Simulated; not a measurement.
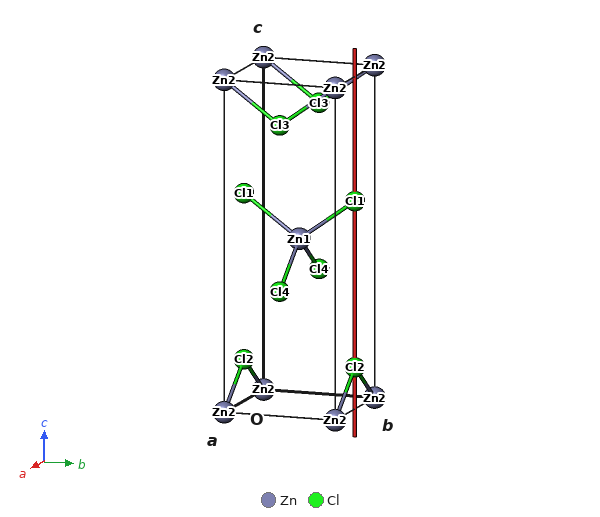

Crystal: ZnCl₂, a calculation's input that goes back to an entry of the Crystallography Open Database (an earlier step may have relaxed or displaced it). The coloured rod is the axis of a symmetry operation of the crystal. Geometry calculated from the standardised cell; symmetry tolerance 0.002 Å.

a = 3.700 Å, b = 3.700 Å, c = 10.670 Å, α = 90.00°, β = 90.00°, γ = 90.00°.

```json
{"atom": "Zn1", "x": "0.5000", "y": "0.5000", "z": "0.5000"}
{"atom": "Zn2", "x": "0.0000", "y": "0.0000", "z": "0.0000"}
{"atom": "Cl1", "x": "0.5000", "y": "0.0000", "z": "0.6250"}
{"atom": "Cl2", "x": "0.5000", "y": "0.0000", "z": "0.1250"}
{"atom": "Cl3", "x": "0.0000", "y": "0.5000", "z": "0.8750"}
{"atom": "Cl4", "x": "0.0000", "y": "0.5000", "z": "0.3750"}
```

Take the operation x, y, z → −y+3/2, x+1/2, z+1/2.

**What kind of operation is it, and where does it lie?**

It is a 4₂ screw rotation with translation (0, 0, 1/2), about the line along [0 0 1] through (1/2, 1, 1/2).

**Onto which atom does it carry each atom (up to whole multiples of a, b and c)?**

Zn1 → Zn2, Zn2 → Zn1, Cl1 → Cl2, Cl2 → Cl1, Cl3 → Cl4, Cl4 → Cl3.

Timing: the PBE+D3(BJ) single point behind this (18 atoms in its input) took 2.5 s on 4 threads (processor not recorded). Command: `dft run input.yaml --threads 4 --pin off --max-ram 5120MiB --backend cpu --events-out ev --progress --plain --runs-dir out`. The program was a development build.
